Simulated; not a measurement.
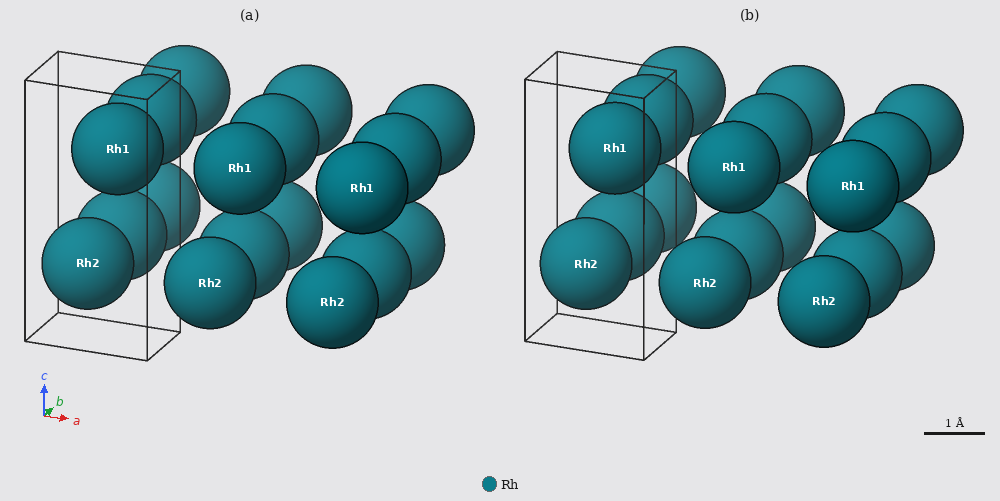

Left: a symmetric starting cell of Rh. Right: the same structure after one change, at the same scale. The picture is a spheres-only view of the cell of the calculation, repeated 3 × 3 × 1 with one cell outlined, seen slightly off an axis.

Method: DFT PBE, scalar-relativistic, plane waves, PAW. (plane-wave cutoff 420 eV; k-point mesh 18 × 18 × 10; occupations gaussian; smearing width 0.1 eV; no spin polarisation)

Question: What was changed?

Answer: The cell is strained by +0.3 % along c and −2.7 % across it (volume −5.2 %), the atoms keeping their fractional coordinates. No relaxation follows. The starting cell wasn't computed here and needn't be at equilibrium, so pressure and forces aren't due to the change alone.

Question: How do the computed properties respond?

Answer: The pressure is 11.1 GPa (not all of it need come from the change, since the unchanged cell can be under pressure at this level too). The principal stresses (compression positive) are 4.1 GPa along c and 14.6 GPa across it. All forces vanish by symmetry. Some distances before and after: Rh–Rh 2.731 → 2.656 Å, Rh–Rh 2.718 → 2.698 Å. The space group stays P6_3/mmc (No. 194).

Run time: the PBE single point behind this (2 atoms in its input) needed 10 s of wall time on one thread (processor not recorded). The command was `dft run input.yaml --threads 1 --pin off --max-ram 1331MiB --backend cpu --events-out ev --progress --plain --runs-dir out`. The program was a development build.
